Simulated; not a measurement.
K2LiAlH6, space group Fm-3m (No. 225), a = 7.775 Å, b = 7.775 Å, c = 7.775 Å, α = 90.00°, β = 90.00°, γ = 90.00°

```tsv
site	Wyckoff	x	y	z
K	8c	0.2500	0.2500	0.7500
Li	4b	0.5000	0.0000	0.0000
Al	4a	0.0000	0.0000	0.0000
H	24e	0.2282	0.0000	0.0000
```

Origin: the end point of a relaxation with DFT r2SCAN, scalar-relativistic, plane waves, PAW.

Describe the coordination of K.

Answer. KH12: a slightly distorted cuboctahedron (coordination number 12, S = 0.38; next best icosahedron, S = 5.6). Bonds: 12 × K–H 2.75 Å. The next neighbour, not counted, lies at 3.37 Å.

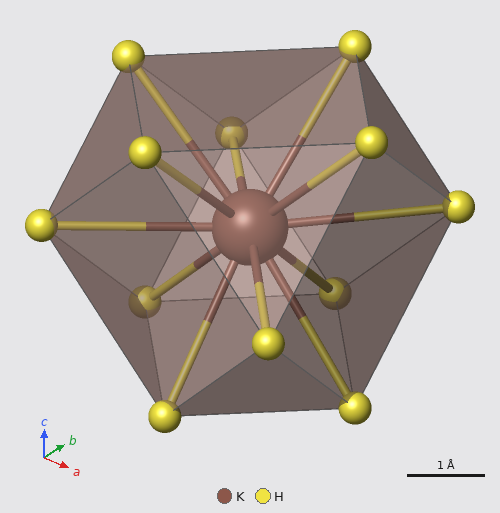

The polyhedron about K. Continuous shape measures are computed against ideal polyhedra (0 is ideal; above about 3 the distortion is strong).

A run of the r2SCAN cell relaxation behind this (10 atoms in its input) took 12 s of wall time on 2 threads of Arm Neoverse V1, with a peak memory of 0.8 GiB. The host was shared, so the time is rough. The program was a development build.
